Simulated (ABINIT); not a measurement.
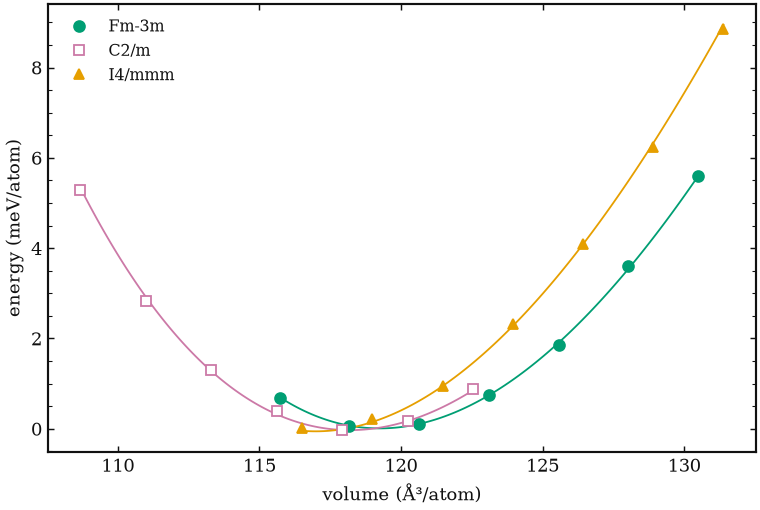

The figure shows the energy against volume, with one curve for each structure, for Cs. Each energy curve has its own zero, so the curves don't rank the structures.

Computed with ABINIT 10.8.3: plane-wave DFT, no spin polarisation; energies at scaled volumes of the given cell, shape and fractions fixed, counted from the fit's minimum, third-order Birch-Murnaghan fit. Level: PBE.

occupations Fermi–Dirac; smearing width 0.05 eV; potentials JTH PAW PBE v2.0; wave cutoff 544.2 eV.

Settings that differ: Fm-3m: k mesh 6×6×6; C2/m: k mesh 6×6×6; I4/mmm: k mesh 7×7×7.

Give the values behind the plot as a table.

Fm-3m:
```json
{"volume (Å³/atom)": "115.7", "energy (meV/atom)": "0.69"}
{"volume (Å³/atom)": "118.2", "energy (meV/atom)": "0.06"}
{"volume (Å³/atom)": "120.6", "energy (meV/atom)": "0.11"}
{"volume (Å³/atom)": "123.1", "energy (meV/atom)": "0.75"}
{"volume (Å³/atom)": "125.6", "energy (meV/atom)": "1.85"}
{"volume (Å³/atom)": "128.0", "energy (meV/atom)": "3.60"}
{"volume (Å³/atom)": "130.5", "energy (meV/atom)": "5.60"}
```

C2/m:
```json
{"volume (Å³/atom)": "108.7", "energy (meV/atom)": "5.28"}
{"volume (Å³/atom)": "111.0", "energy (meV/atom)": "2.84"}
{"volume (Å³/atom)": "113.3", "energy (meV/atom)": "1.30"}
{"volume (Å³/atom)": "115.6", "energy (meV/atom)": "0.39"}
{"volume (Å³/atom)": "117.9", "energy (meV/atom)": "-0.02"}
{"volume (Å³/atom)": "120.2", "energy (meV/atom)": "0.17"}
{"volume (Å³/atom)": "122.6", "energy (meV/atom)": "0.89"}
```

I4/mmm:
```json
{"volume (Å³/atom)": "116.5", "energy (meV/atom)": "0.01"}
{"volume (Å³/atom)": "119.0", "energy (meV/atom)": "0.22"}
{"volume (Å³/atom)": "121.5", "energy (meV/atom)": "0.95"}
{"volume (Å³/atom)": "123.9", "energy (meV/atom)": "2.32"}
{"volume (Å³/atom)": "126.4", "energy (meV/atom)": "4.09"}
{"volume (Å³/atom)": "128.9", "energy (meV/atom)": "6.24"}
{"volume (Å³/atom)": "131.4", "energy (meV/atom)": "8.86"}
```

Caveats: pressures at fixed basis lie under the slope of the energies.

Run times: 3 timed runs behind this (PBE equation of state) needed 1.9 to 4.9 min of wall time each, on one thread of various Arm Neoverse and Intel Xeon processors. Launch command: `abinit run.abi > log 2>&1`. The hosts were shared, so the times are rough.
